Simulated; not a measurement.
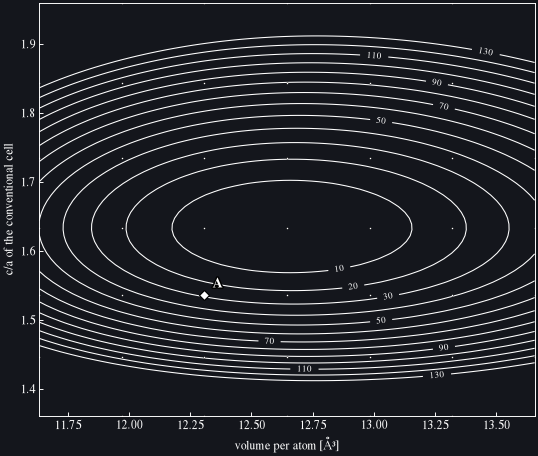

Ti2O (P-3m1, No. 164; 3 atoms in the cell). The energy is mapped over volume and the cell's shape. First axis: volume per atom. Second axis: c/a of the conventional cell. Nothing is relaxed (fractional coordinates fixed). The grid has 7 × 7 points. Points are written as (first, second). All energies are given in meV/atom relative to the lowest grid point. The runs have no spin polarisation; a magnetic state may lie lower. Level of theory: DFT PBE+U, scalar-relativistic, plane waves, PAW. Settings: cutoff 520 eV, k-mesh 18×18×10 in the order of the run's cell vectors, gaussian smearing 0.15 eV, U_eff Ti 4 eV, no spin polarisation.

In the figure: contour lines labelled in meV/atom (none above 130), dots at the grid points, the point A. Between grid points the surface is interpolated.

Q: Is A at rest? If not, where is it pushed?

A: A, at (12.308 Å³, 1.536), is not a stationary point. The computed force is 32 meV/atom for each Å³ towards larger values of volume per atom and 500 meV/atom for each unit towards larger values of c/a of the conventional cell.

PAW datasets: the set soft_1.

The run behind this (3 atoms in its input) took 22 min on 2 threads of Arm Neoverse N1. Launch command: `dft run input.yaml --threads 2 --pin off --max-ram 4096MiB --backend cpu --events-out ev --progress --plain --runs-dir out`. The host was shared with other jobs. The program was a development build.
